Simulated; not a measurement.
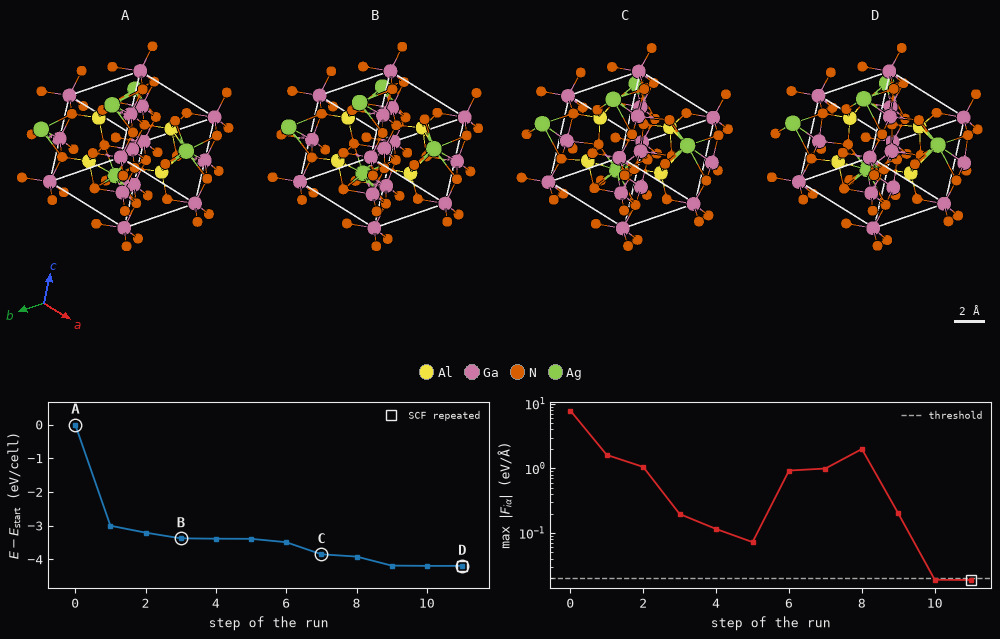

Frames of a relaxation of a defect cell of composition Al₄Ga₄AgN₈ (cell charge +1), marked on the history of the run. A ball-and-stick model of the cell of the calculation (origin shifted), seen from a free direction.

Case: Ag interstitial, charge +1, atoms relaxed.

These are results of DFT PBE, scalar-relativistic, plane waves, PAW, not measurements. Settings: plane-wave cutoff 420 eV; k-point mesh 2 × 2 × 2; occupations gaussian; smearing width 0.02 eV; mesh shifted by (0.5, 0.5, 0.5); no spin polarisation; atoms relaxed in a fixed cell; force threshold 0.02 eV/Å; at most 60 steps.

Question: What happens along the run?

Answer: The largest moves, 0.69 Å, are those of Ga atoms. Largest moves by element: Ga 0.69 Å, Ag 0.53 Å, N 0.44 Å, Al 0.26 Å. The cell doesn't change. Among the contacts that change: Ga–N 1.983 → 3.100 Å, Ga–N 3.160 → 2.044 Å, Ag–Ga 2.014 → 2.521 Å, Ag–N 2.023 → 2.505 Å. Bond angles that change, for instance: N–Ga–Ag 173.7° → 126.9°, N–Ga–Ag 170.5° → 127.1°, Al–N–Ag 170.6° → 139.2°. Over 10 accepted moves (11 points after the start) the energy falls by 4.192 eV per cell of the calculation. Largest force component: 7.8 eV/Å at the start, 0.019 eV/Å at the end. 1 step only repeated the SCF at the same geometry. The run took 32 s on 4 threads of Arm Neoverse V1, with other jobs on the host, peak memory 0.6 GiB. From step 0 to 3: the Ag atom moves most (0.23 Å), energy −3.375 eV per cell of the calculation. From step 3 to 7: a Ga atom moves most (0.48 Å), energy −0.474 eV per cell of the calculation. From step 7 to 11: a Ga atom moves most (0.16 Å), energy −0.344 eV per cell of the calculation.

| step | E − E(0), meV/atom | largest force component, eV/Å | note |
| --- | --- | --- | --- |
| 0 | 0.00 | 7.8434 |  |
| 1 | -176.46 | 1.6144 |  |
| 2 | -188.55 | 1.0527 |  |
| 3 | -198.50 | 0.1967 |  |
| 4 | -199.15 | 0.1155 |  |
| 5 | -199.36 | 0.0724 |  |
| 6 | -205.28 | 0.9246 |  |
| 7 | -226.37 | 0.9952 |  |
| 8 | -230.35 | 1.9925 |  |
| 9 | -246.13 | 0.2005 |  |
| 10 | -246.60 | 0.0189 |  |
| 11 | -246.60 | 0.0188 | same geometry, SCF repeated |

Limits of the set-up: the periodic images lie only 6.0 Å apart, so the values are limited by the cell's size; the cell is charged, on a uniform background, and energies carry no finite-size correction.
